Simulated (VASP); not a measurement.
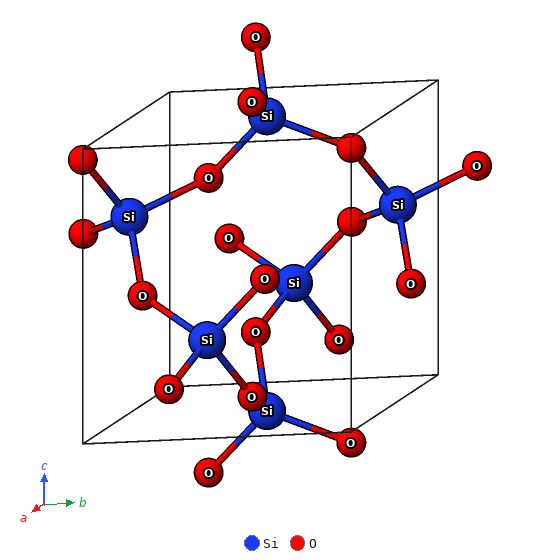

System SiO₂ (space group P3_221, No. 154); source of the atomic positions: coordinates from a relaxation with VASP 6.6.1, VASP Kohn-Sham DFT of a periodic cell, LDA, VASP PAW LDA potentials, recommended.

Bonds are taken as O–Si below 1.8 Å. The graph is simplified in the usual way: terminal and isolated atoms are pruned, two-connected atoms become edges.

**What kind of net remains, and which atoms are its nodes?**

A uninodal 4-connected, three-periodic net: Si is a 4-connected node. O becomes part of the edges.

**Name the underlying net.**

It is the qtz net, known from quartz.

**Is the net interpenetrated?**

It is a single net, without interpenetration.

**Give the first five terms of the coordination sequence (nodes one, two, three … edges away).**

Si: 4, 12, 30, 52, 80.

**How many nodes does the smallest cycle have?**

Six.

Cost: the LDA cell relaxation behind this (9 atoms in its input) took 5.5 min on 4 MPI ranks of Intel Xeon Platinum 8259CL (Skylake/Cascade Lake). The command was `mpirun -np 4 vasp_std > vasp.out`. The host was shared with other jobs, which can slow a run.
